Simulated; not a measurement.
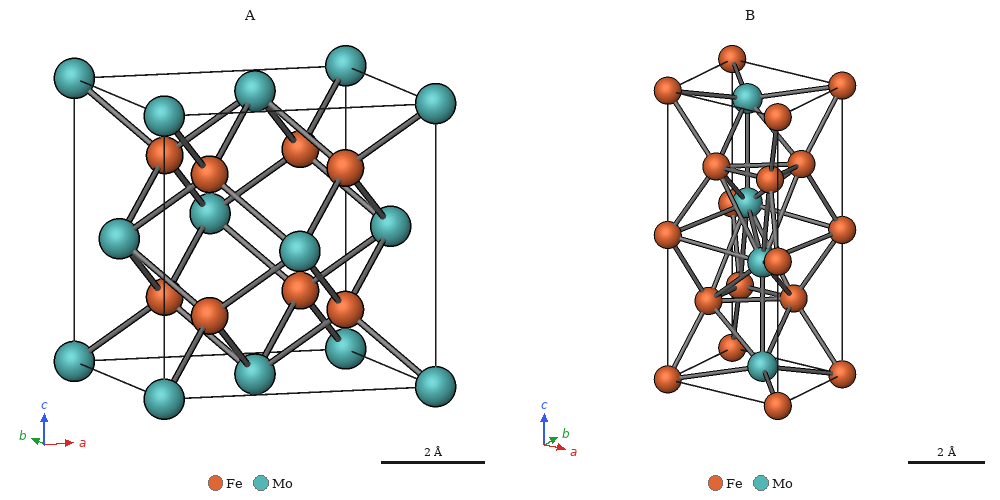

Two structures of Fe2Mo, each relaxed to rest (conventional cells in solid outline, small ones repeated, not to one scale). Method: DFT PBE, scalar-relativistic, plane waves, PAW, with collinear spins.

Question: Describe A and B.

Answer: A: antifluorite, Fm-3m. B: 12 atoms a cell on a primitive hexagonal lattice, P6_3/mmc.

Question: Compare their energies: which is lower?

Answer: B is lower, by 802 meV/atom at this level of theory (energies at zero smearing). Volumes: A 14.5, B 12.2 Å³/atom.

One or both may be structure types tried for this composition rather than known phases.

Time and hardware: of two timed runs behind this (PBE cell relaxation), the shorter took 37 s of wall time and the longer 4.3 min, on 1 to 4 threads of Intel Xeon 6975P-C (Granite Rapids) or Intel Xeon Platinum 8488C (Sapphire Rapids). Shared hosts; development build.
